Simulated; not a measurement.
LuHg

Space group Pm-3m; the calculation finds a residual pressure of about 3 GPa at this fixed cell.

Input

```
crystal:
  lattice:
    - [3.607, 0.0, 0.0]
    - [0.0, 3.607, 0.0]
    - [0.0, 0.0, 3.607]
  atoms:
    - { symbol: Lu, position: [0.5, 0.5, 0.5] }
    - { symbol: Hg, position: [0.0, 0.0, 0.0] }
basis:
  ecutwfc: 500
  fft_grid_basis: typed
kpoints:
  mp_grid: { grid: [10, 10, 10] }
hamiltonian:
  xc: pbe
  pseudopotentials: { kind: paw }
scf:
  occupations: { method: gaussian, width: 0.05 }
output:
  forces: true
  stress: true
  eigenvalues: true
  bader: true
  write_density: true
  volumetric_format: npy
  elf: true
```

Command:

```sh
dft run input.yaml --threads 1 --pin off --max-ram 2560MiB --backend cpu --events-out ev --progress --plain --runs-dir out
```

The picture shows the conventional cell (a = 3.61 Å, b = 3.61 Å, c = 3.61 Å, α = 90.00°, β = 90.00°, γ = 90.00°).

Computed with DFT PBE, scalar-relativistic, plane waves, PAW.

### Predict the deformation density (crystal less neutral atoms): where will charge gather?

Hg–Lu (3.12 Å): Δρ is +0.02 e/Å³ at the midpoint.
- Over the whole cell, outside the masked cores, the largest gain, 0.03 e/Å³, lies 1.8 Å from a mercury nucleus, and the largest loss lies at the edge of the masked core of Hg.
- The rearranged charge, half the integral of |Δρ|, is about 0.23 e an atom.

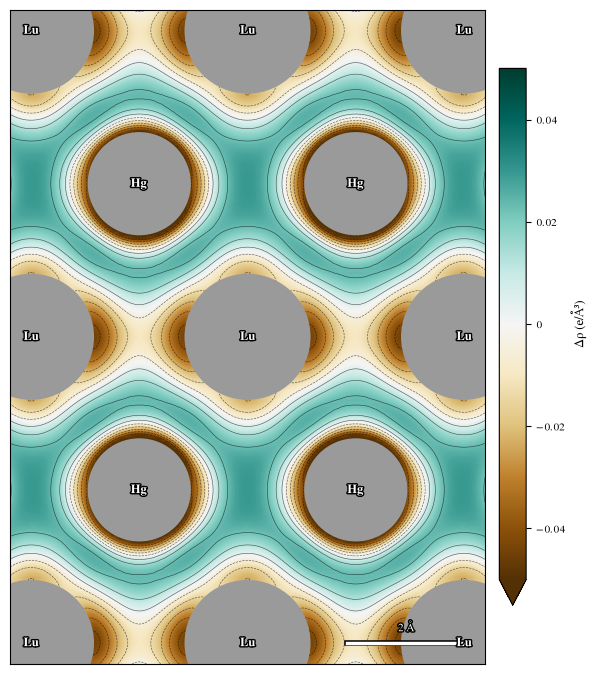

Computed deformation density: a map on the (110) plane of the conventional cell, with grey discs over the atomic cores.

Cores are masked to 1.0 Å (Lu) and 0.9 Å (Hg).

In a PAW calculation such maps are meaningful between the atoms, not at the nuclei.

The run behind this (2 atoms in its input) took 23 s on one thread of Arm Neoverse N1, with a peak memory of 0.37 GiB. The host was shared, so the time is rough. The program was a development build.
